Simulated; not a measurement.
System: SrTiO₃, space group Pm-3m (No. 221).

The given structure:
```
CELL_PARAMETERS angstrom
3.90500 0.00000 0.00000
0.00000 3.90500 0.00000
0.00000 0.00000 3.90500
ATOMIC_POSITIONS crystal
Sr 0.00000 0.00000 0.00000
Ti 0.50000 0.50000 0.50000
O 0.00000 0.50000 0.50000
O 0.50000 0.00000 0.50000
O 0.50000 0.50000 0.00000
```

Input of one of the runs behind the figure:
```
crystal:
  lattice:
    - [3.9308616808, 0.0, 0.0]
    - [0.0, 3.9308616808, 0.0]
    - [0.0, 0.0, 3.9308616808]
  atoms:
    - { symbol: Sr, position: [0.0, 0.0, 0.0] }
    - { symbol: Ti, position: [0.5, 0.5, 0.5] }
    - { symbol: O, position: [0.0, 0.5, 0.5] }
    - { symbol: O, position: [0.5, 0.0, 0.5] }
    - { symbol: O, position: [0.5, 0.5, 0.0] }
kpoints:
  mp_grid: { grid: [7, 7, 7] }
  band_path:
    path:
      - [0.0, 0.0, 0.0]
      - [0.0, 0.5, 0.0]
      - [0.5, 0.5, 0.0]
      - [0.0, 0.0, 0.0]
      - [0.5, 0.5, 0.5]
      - [0.0, 0.5, 0.0]
      - [0.5, 0.5, 0.5]
      - [0.5, 0.5, 0.0]
    npoints: 5
scf:
  occupations: { method: fermi_dirac, width: 0.05 }
hamiltonian:
  xc: pbesol
  pseudopotentials: { kind: all_electron, lapw: { basis_error: 0.001 } }
output:
  forces: true
  stress: true
  eigenvalues: true
```

Run as:
```bash
dft run input.yaml --threads 2 --pin off --max-ram 8192MiB --backend cpu --events-out ev --progress --plain --runs-dir out
```

Method: periodic Kohn-Sham DFT of a crystal at fixed atoms, scaled to the stated factor times the given cell; pressure positive in compression, energy less spherical unpolarised free atoms. Level: PBEsol.

- method: all-electron LAPW
- relativity: scalar
- k mesh: 7×7×7
- occupations: Fermi–Dirac
- smearing width: 0.05 eV
- basis error target: 1 (meV/atom)
- nucleus: Gaussian

V(given) is 11.91 Å³/atom.

What does the calculation give for the energy less free atoms and pressure against V/V(given)? The V/V(given) takes the values 0.96, 0.99, 1.02, 1.06.

The energy less free atoms is −8.1856 eV/atom at V/V(given) 0.96 and −8.1611 eV/atom at 1.06; the lowest computed point is at V/V(given) 0.99 (−8.1919 eV/atom), and no other minimum shows. The pressure falls from 6.0 GPa at V/V(given) 0.96 to −11.0 GPa at 1.06, and changes sign near 0.99.

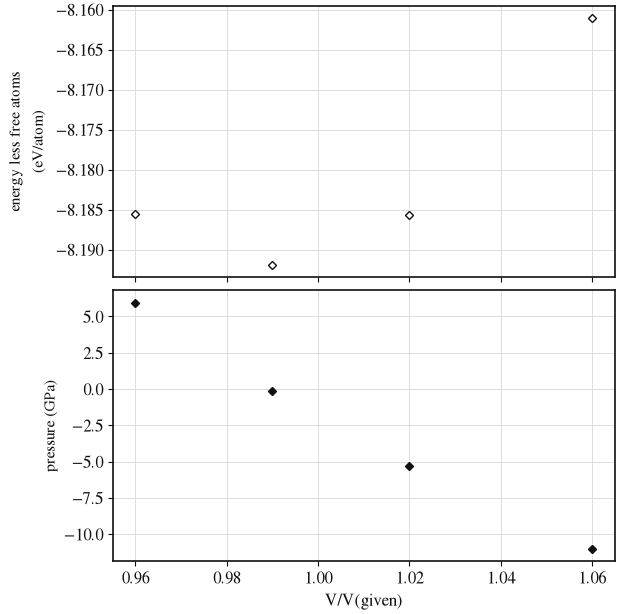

Run times: 4 timed runs behind this (inputs of 5 atoms) needed 27 to 28 s of wall time each, on 2 threads of Arm Neoverse V1. The hosts were shared with other jobs. The program was a development build.
